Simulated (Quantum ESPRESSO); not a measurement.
# CuO: 7 runs along one coordinate

System: CuO (4 atoms in the cell).
Method: Kohn-Sham DFT of a periodic cell, PBE, SSSP 1.3 efficiency PBE, no spin polarisation (Quantum ESPRESSO 7.5).

The 7 runs differ only in the geometry, by an even scaling of the cell at fixed fractional positions. The structure derives from an entry of the Crystallography Open Database.

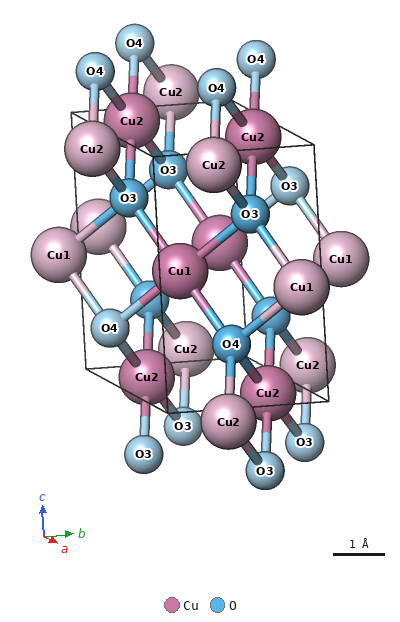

Figure 1. The structure of run 4 (ball-and-stick view of the cell 2 times as large as that of the calculation, set on its symmetry axes, seen slightly off an axis; neighbours outside the cell are drawn fainter; atoms are numbered from 1 in the order of the input).

### Input file of run 4
```
&CONTROL
  calculation = 'scf'
  prefix = 'pwscf'
  outdir = './tmp'
  pseudo_dir = './pseudo'
  tprnfor = .true.
  tstress = .true.
  disk_io = 'low'
/
&SYSTEM
  ibrav = 0
  nat = 4
  ntyp = 2
  ecutwfc = 55
  ecutrho = 440
  nbnd = 25
  occupations = 'smearing'
  smearing = 'fd'
  degauss = 0.00367493
/
&ELECTRONS
  conv_thr = 8d-10
  electron_maxstep = 120
  mixing_beta = 0.5
/
ATOMIC_SPECIES
Cu    63.5460 Cu.paw.z_11.ld1.psl.v1.0.0-low.upf
O     15.9990 O.pbe-n-kjpaw_psl.0.1.UPF
CELL_PARAMETERS angstrom
   2.3418500000   -1.7113000000    0.0000000000
   2.3418500000    1.7113000000    0.0000000000
  -0.8500274268    0.0000000000    5.0578693947
ATOMIC_POSITIONS crystal
Cu     0.5000000000    0.0000000000    0.5000000000
Cu     0.0000000000    0.5000000000    0.0000000000
O      0.4184000000    0.5816000000    0.7500000000
O      0.5816000000    0.4184000000    0.2500000000
K_POINTS automatic
10 10 5 0 0 0
```

### File pp_density.in of run 4
```
&INPUTPP
  prefix = 'pwscf'
  outdir = './tmp'
  filplot = 'density.dat'
  plot_num = 0
/
&PLOT
  nfile = 1
  filepp(1) = 'density.dat'
  iflag = 3
  output_format = 6
  fileout = 'density.cube'
/
```

### File pp_potential.in of run 4
```
&INPUTPP
  prefix = 'pwscf'
  outdir = './tmp'
  filplot = 'potential.dat'
  plot_num = 11
/
&PLOT
  nfile = 1
  filepp(1) = 'potential.dat'
  iflag = 3
  output_format = 6
  fileout = 'potential.cube'
/
```

Command:
```bash
OMP_NUM_THREADS=1 mpirun -n 2 pw.x -nk 2 -in pw.in > pw.out
OMP_NUM_THREADS=1 mpirun -n 1 pp.x -in pp_density.in > pp_density.out
OMP_NUM_THREADS=1 mpirun -n 1 pp.x -in pp_potential.in > pp_potential.out
```

Lattice vectors (Å) and fractional positions of run 4:
```
   2.341850   -1.711300    0.000000
   2.341850    1.711300    0.000000
  -0.850027    0.000000    5.057869
Cu  0.500000 -0.000000  0.500000
Cu  0.000000  0.500000  0.000000
O   0.418400  0.581600  0.750000
O   0.581600  0.418400  0.250000
```

Run 6 has the same physical settings and fractional positions; its lattice vectors (Å) are:
```
   2.372667   -1.733820    0.000000
   2.372667    1.733820    0.000000
  -0.861213    0.000000    5.124428
```

### Results, with one run withheld

| run | volume per atom (Å³) | free energy per atom, from the lowest run given (meV) | pressure (GPa) |
| --- | --- | --- | --- |
| 1 | 9.527 | 51.92 | 18.91 |
| 2 | 9.730 | 30.55 | 13.91 |
| 3 | 9.932 | 15.18 | 9.44 |
| 4 | 10.135 | 5.18 | 5.44 |
| 5 | 10.338 | 0.00 | 1.86 |
| 6 | 10.540 | ? | ? |
| 7 | 10.743 | 2.09 | −4.22 |

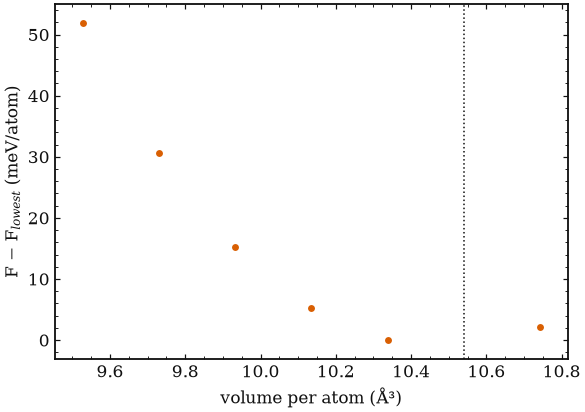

Figure 2. Free energy per atom of the runs given; the dotted line marks run 6.

Estimate the energy of run 6 from the others.

A cubic polynomial in V^(−2/3) (the Birch–Murnaghan form), fitted to the 6 runs given, misses them by at most 0.03 meV per atom. With x = V^(−2/3) − 0.21467 Å⁻², it reads F = 8.5686 + 3281.8 x + 2.8255e+05 x² + 4.3858e+05 x³ (meV per atom). At run 6 it gives −0.89 meV per atom, and the run itself gives −0.89. The slope of the fit gives a pressure −dF/dV of −0.88 GPa there, and the run prints −1.35 GPa. The two needn't agree exactly: the fit is approximate, and the printed stress carries an error of its own. The fit has its minimum at 10.482 Å³ per atom, where V d²F/dV² gives 163 GPa. Cell shape and fractional positions are held, so this is the stiffness under even scaling; the relaxed bulk modulus wasn't computed.

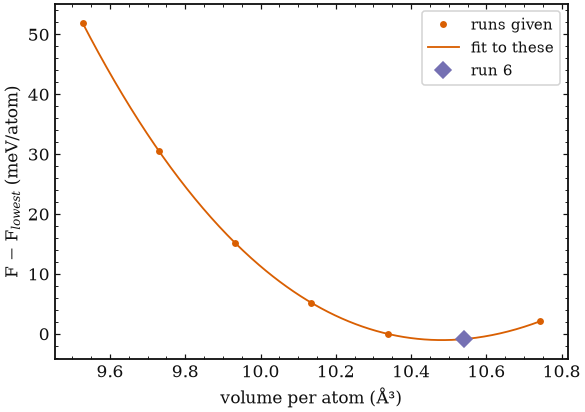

Figure 3. The fit and the withheld run.

### Some lines of the output (run 6)
```
[...]
     total energy              =    -508.88478796 Ry
     total energy              =    -509.08513060 Ry
     total energy              =    -509.39222976 Ry
     total energy              =    -509.39447164 Ry
     total energy              =    -509.39463358 Ry
     total energy              =    -509.39464843 Ry
     total energy              =    -509.39464950 Ry
     total energy              =    -509.39464965 Ry
     total energy              =    -509.39464966 Ry
     the Fermi energy is     9.1792 ev
!    total energy              =    -509.39464966 Ry
     The total energy is F=E-TS. E is the sum of the following terms:
     Computing stress (Cartesian axis) and pressure
          total   stress  (Ry/bohr**3)                   (kbar)     P=      -13.48
```

Notes: The run has no spin polarisation, so a magnetic state may lie lower.

Timing: 7 timed runs behind this (PBE single point; inputs of 4 atoms) needed 51 to 68 s of wall time each (median 57 s), on 2 MPI ranks of Arm Neoverse V1. The hosts were shared with other jobs.
